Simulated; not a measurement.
A periodic structure is given below.

```
Zr S
1.0
     5.80508    0.00000    0.00000
    -2.90254    5.02734    0.00000
     0.00000    0.00000   10.46332
Zr S
9 6
Direct
  0.99461 0.66667 0.16667
  0.33333 0.32794 0.16667
  0.67206 0.00539 0.16667
  0.66127 0.00000 0.50000
  0.00000 0.66127 0.50000
  0.33873 0.33873 0.50000
  0.32794 0.33333 0.83333
  0.66667 0.99461 0.83333
  0.00539 0.67206 0.83333
  0.33333 0.66667 0.00164
  0.33333 0.66667 0.33169
  0.00000 0.00000 0.33498
  0.00000 0.00000 0.66502
  0.66667 0.33333 0.66831
  0.66667 0.33333 0.99836
```

**Work out the structure from the coordinates.**

Composition: Zr$_{3}$S$_{2}$. It is rhombohedral (trigonal R), space group R32 (No. 155). One cell contains 9 Zr, 6 S, 15 atoms in all. About every Zr there are four S at 2.61 to 2.62 Å. S is linked to six Zr in a trigonal prismatic arrangement at 2.61 to 2.62 Å. Some metal-metal contacts may not be counted. The bonds build a three-dimensional framework.

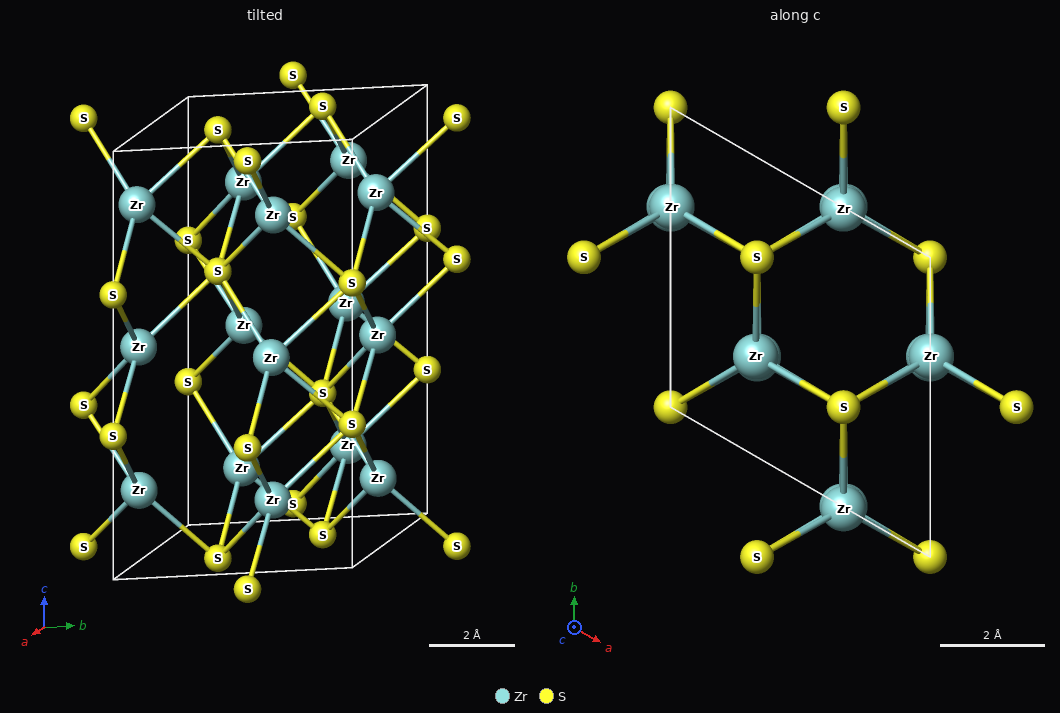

The crystal in a ball-and-stick representation, seen slightly off an axis and along the c axis. One conventional unit cell is framed, with atoms on its boundary repeated. Some atoms of the next cells are drawn as well. Colours: zirconium light teal, sulfur yellow.

Origin of the cell: a structure listed in the Materials Project. Earlier steps of the study may have refined or changed the cell and positions. The program was used for an electronic-structure calculation on it.

Cost: the PBE single point behind this (5 atoms in its input) took 32 s of wall time on one thread of Intel Xeon at 2.7 GHz, with a peak memory of 0.45 GiB. Command: `dft run input.yaml --threads 1 --pin off --max-ram 2560MiB --backend cpu --events-out ev --progress --plain --runs-dir out`. The host was shared, so the time is rough. The program was a development build.
